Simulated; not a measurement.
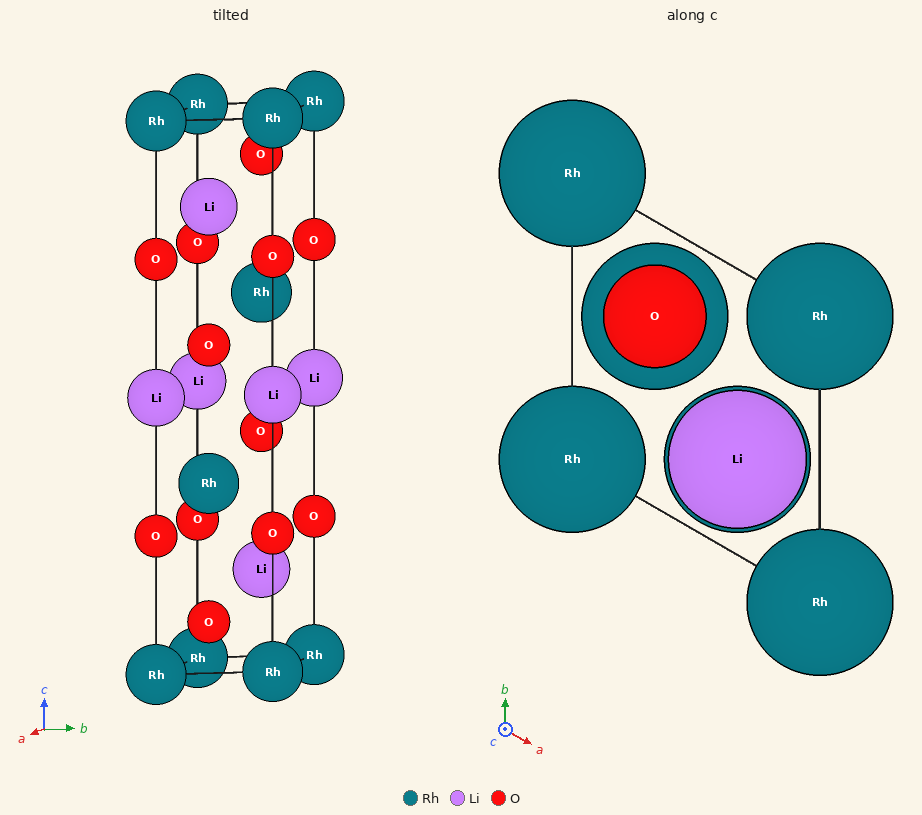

Drawn in the spheres-only manner and seen slightly off an axis and along the c axis. The frame is the conventional unit cell; atoms at its boundary are shown with their periodic copies. Cell: a = 3.01 Å, b = 3.01 Å, c = 14.26 Å, α = 90.00°, β = 90.00°, γ = 120.00°.

Note that this is a structure as deposited in the Crystallography Open Database, scaled to 99.1 % of the listed volume, and that it hasn't been relaxed. It was run through an electronic-structure code as a DFT input.

Question: What can be read from this drawing?

Answer: The stoichiometry is LiRhO2. Its lattice is rhombohedral (trigonal R), its space group R-3m (No. 166). The prototype is α-NaFeO₂ type. The cell comprises 3 formula units: 3 Li, 3 Rh, 6 O. Around each Rh lie six O in an octahedral arrangement at about 2.1 Å. Around each Li lie six O in an octahedral arrangement at about 2.1 Å. The neighbours of O are three Rh and three Li in an octahedral arrangement (about 2.1 Å to Rh, 2.1 Å to Li). Some metal-metal contacts may not be counted.

All computed values are from DFT, PAW plane waves, r2SCAN. Settings: a cutoff energy of 500 eV, k-points about 0.24 Å⁻¹ apart, Gaussian smearing of 0.033 eV, no spin polarisation.

Question: Does it come out as a metal, or with a gap?

Answer: A semiconductor at this level, with a gap of 1.72 eV on the k-mesh.

Question: What does a Bader analysis give?

Answer: Li +0.91 e; Rh +1.26 e; O -1.09 e.

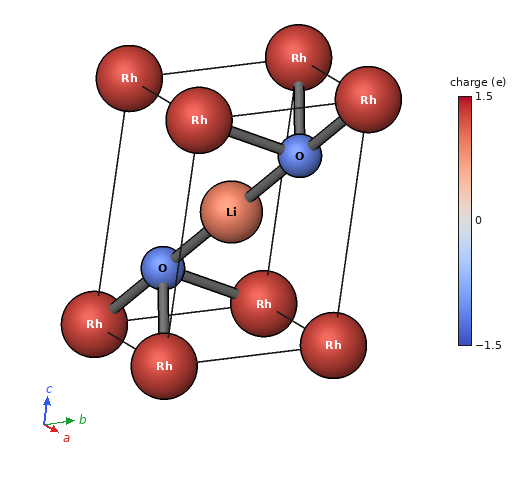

The atoms coloured by those charges. The run's cell of 4 atoms is drawn in a reduced setting, so axes and origin can differ from the first picture.

Question: Are forces and stress small enough to call this relaxed?

Answer: No. The largest force is 1.39 eV/Å, on O. The pressure is -5.9 GPa, so the cell would contract. The stress isn't hydrostatic: its largest component is 8.5 GPa in size.

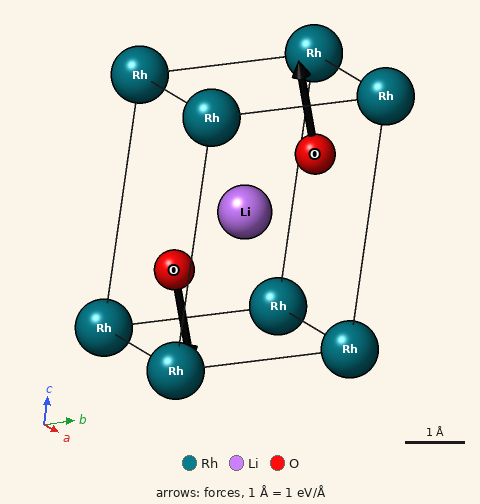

The forces as arrows. The run's cell of 4 atoms is drawn in a reduced setting, so axes and origin can differ from the first picture.

Run time: the run behind this (4 atoms in its input) needed 33 s (wall time) on one thread (processor not recorded). The program was a development build.
